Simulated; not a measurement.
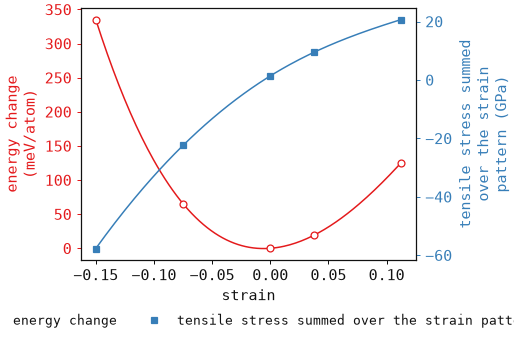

**Figure.** Energy change and tensile stress summed over the strain pattern against strain for MnPt, space group P4/mmm (No. 123).

The energy rises on both sides of the starting structure, which is therefore the lowest of these points. The energy change is 335 meV/atom at strain −0.1500 and 125 meV/atom at 0.1125; the lowest computed point is at strain 0.0000 (0 meV/atom), and no other minimum shows among the points. The tensile stress summed over the strain pattern rises from −57.7 GPa at strain −0.1500 to 20.7 GPa at 0.1125, and changes sign near −0.004.

Method: homogeneous strain of a crystal along one Voigt pattern with engineering shear, fractional coordinates fixed, by plane-wave density functional theory with PAW datasets, free energies less that of the undisturbed cell; scalar-relativistic. Level: r2SCAN, collinear spin.

```csv
setting,value
wave cutoff,500 eV
k mesh,16×16×14
occupations,Gaussian
smearing width,0.15 eV
k shift,"(0, 0, 0) (mesh steps)"
start,as given
strain pattern,"(0, 0, 1, 0, 0, 0) (xx yy zz yz xz xy with engineering shear)"
```

The given structure:
```xyz
2
Lattice="2.8300 0.0000 0.0000 0.0000 2.8300 0.0000 0.0000 0.0000 3.6600" Properties=species:S:1:pos:R:3 pbc="T T T"
Mn    0.0000    0.0000    0.0000
Pt    1.4150    1.4150    1.8300
```

Keep in mind: reference crystal is not relaxed; state may not be the lowest.

Time and hardware: 5 of the runs behind this (r2SCAN single point; inputs of 2 atoms) took 3.8 to 5.8 min of wall time each (median 4.4 min), on one thread of AMD EPYC (Zen 3). Launch command: `dft run input.yaml --threads 1 --pin off --max-ram 2560MiB --backend cpu --events-out ev --progress --plain --runs-dir out`. The hosts were shared, so the times are rough. The program was a development build.
